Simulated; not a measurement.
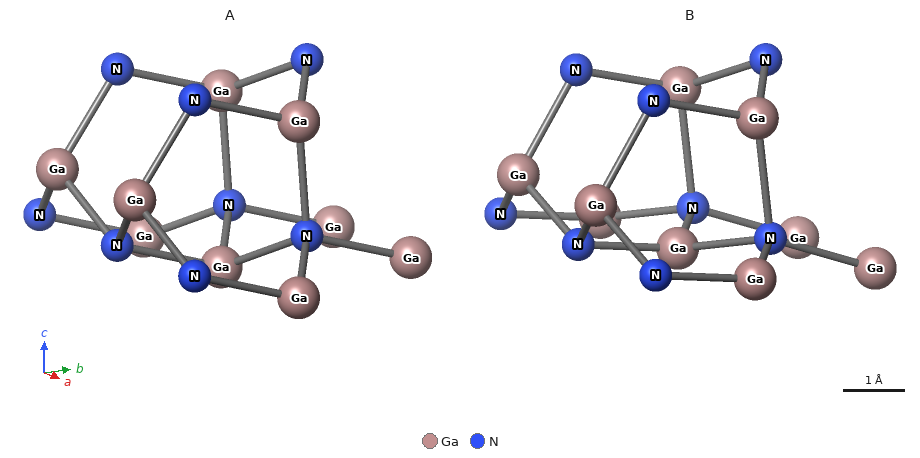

Two geometries of a slab of composition GaN (cut from the P6_3mc phase), drawn at one scale. One is the start of a relaxation, the other its converged end. The picture is a ball-and-stick view of the atoms within 4.2 Å of the atom that moves most (axes of the 2 × 1 repeat of the cell, outlined in the plane, without the vacuum (origin shifted)), seen slightly off an axis.

Computed with an electronic-structure code, DFT PBEsol, scalar-relativistic, plane waves, PAW. Settings: plane-wave cutoff 420 eV; k-point mesh 8 × 3 × 1; occupations gaussian; smearing width 0.05 eV; no spin polarisation; dipole correction; atoms relaxed in a fixed cell; force threshold 0.02 eV/Å; at most 60 steps.

Question: Which of the two is the end point?

Answer: Structure B is the relaxed one. Case: (2 0 1) slab, atoms relaxed. The slab is the (2 0 1) face of GaN. The energy falls by 2.124 eV per cell of the calculation in 5 accepted moves (8 points after the start). Largest force component: 2.3 eV/Å at the start, 0.0069 eV/Å at the end. The line search rejected the trial steps at points 4, 6 of the run, counted from 0. 1 step only repeated the SCF at the same geometry. A Ga atom moves most relative to the structure's centre: 0.33 Å at 11° to the normal (+c side). Largest moves by element: Ga 0.33 Å, N 0.20 Å. The cell doesn't change. Among the contacts that change: Ga–N 1.953 → 1.816 Å, Ga–N 1.946 → 2.057 Å, Ga–N 1.953 → 2.012 Å, Ga–N 1.946 → 1.891 Å. Bond angles that change, for instance: Ga–N–Ga 109.7° → 97.2°, N–Ga–N 109.2° → 119.5°, Ga–N–Ga 109.2° → 115.5°. The run took 10 min on 4 threads of Intel(R) Xeon(R) 6975P-C (Granite Rapids), on a shared host, peak memory 4.2 GiB.
